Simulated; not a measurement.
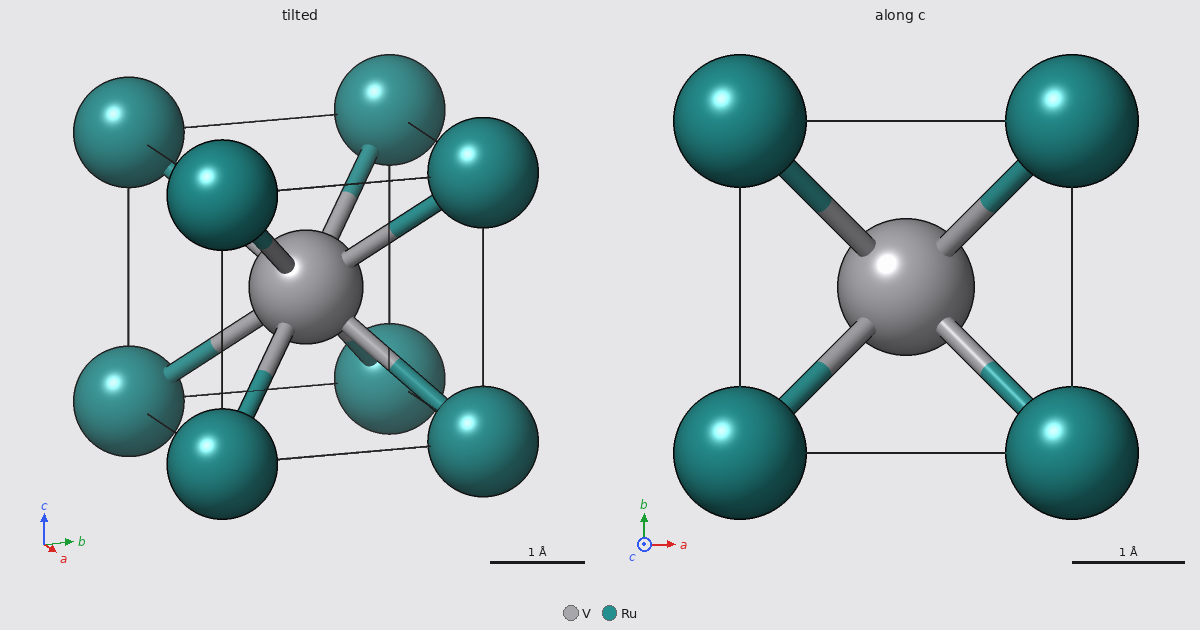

Drawn in the ball-and-stick manner and seen slightly off an axis and along the c axis. The conventional unit cell is outlined; an atom on or near a face, edge or corner is repeated at each equivalent position.

VRu, space group Pm-3m (No. 221), a = 2.97 Å, b = 2.97 Å, c = 2.97 Å, α = 90.00°, β = 90.00°, γ = 90.00°.

The numbers come from an electronic-structure code, DFT PBEsol, scalar-relativistic, plane waves, PAW, using 420 eV cutoff, the zone sampled with 14×14×14 points, Gaussian smearing of 0.1 eV, collinear spins. The state is ferromagnetic, in a cell of 2 atoms.

> Does it come out as a metal, or with a gap?

No gap: in this calculation bands cross the Fermi level.

> Under what pressure is the structure?

The computed pressure is 0.0 GPa, close to zero.

Source of the structure: a structure as deposited in the Crystallography Open Database. Earlier steps of the study, as a rule a relaxation of our own, may have changed the cell and positions, so they can lie some per cent off the listed ones. It was the input of a calculation with the program.

Cost: the run behind this (2 atoms in its input, 2 SCF iterations) took 26 s of wall time on one thread of Arm Neoverse V2, with a peak memory of 0.4 GiB. The host was shared with other jobs. The program was a development build.
